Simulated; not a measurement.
System: TlBiTe2, space group R-3m (No. 166), 4 atoms in the primitive cell. The cell is scaled at fixed shape and fractional positions. At 34.19 Å³/atom, a = 4.527 Å, c = 23.118 Å (hexagonal axes). Level of theory: LDA, built-in PAW, no spin polarisation, no spin-orbit coupling, 7×7×7 k mesh, 420 eV cutoff.

At −3.0 GPa the direct gap is 0.27 eV (Γ).

**How does this gap move from −4.7 GPa to −0.5 GPa?**

Γ falls by 0.27 eV. A straight line through the points has a slope of −64 at Γ (meV per GPa).

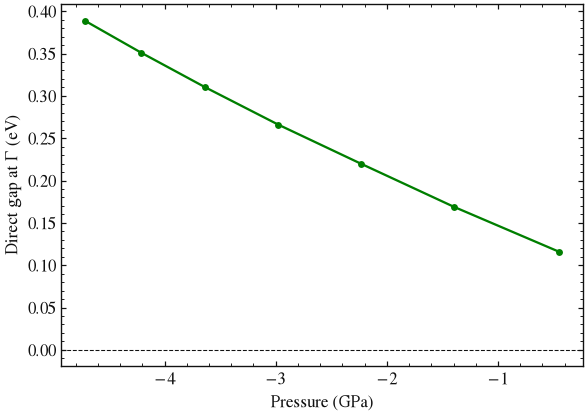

Direct gap at Γ.

```csv
pressure,Γ (eV),volume (Å³/atom)
−4.7 GPa,0.39,36.24
−4.2 GPa,0.35,35.55
−3.6 GPa,0.31,34.87
−3.0 GPa,0.27,34.19
−2.2 GPa,0.22,33.50
−1.4 GPa,0.17,32.82
−0.5 GPa,0.12,32.13
```

The cell's inner coordinates are idealised or old. Spin-orbit coupling is left out, which matters for Bi, Tl and Te and can close so small a gap. The PAW data sets were made with another functional. With spin-orbit coupling the bands at Γ invert, which makes this a topological insulator. A mesh with an odd division misses points of the zone boundary, where a smaller gap can lie.

Cost: 7 timed runs behind this (LDA single point; inputs of 4 atoms) took 6.1 to 9 s of wall time each (median 6.6 s), on 2 threads of Arm Neoverse V1. Launch command: `dft run input.yaml --threads 2 --pin off --max-ram 5632MiB --backend cpu --events-out ev --progress --plain --runs-dir out`. The hosts were shared, so the times are rough. The program was a development build.
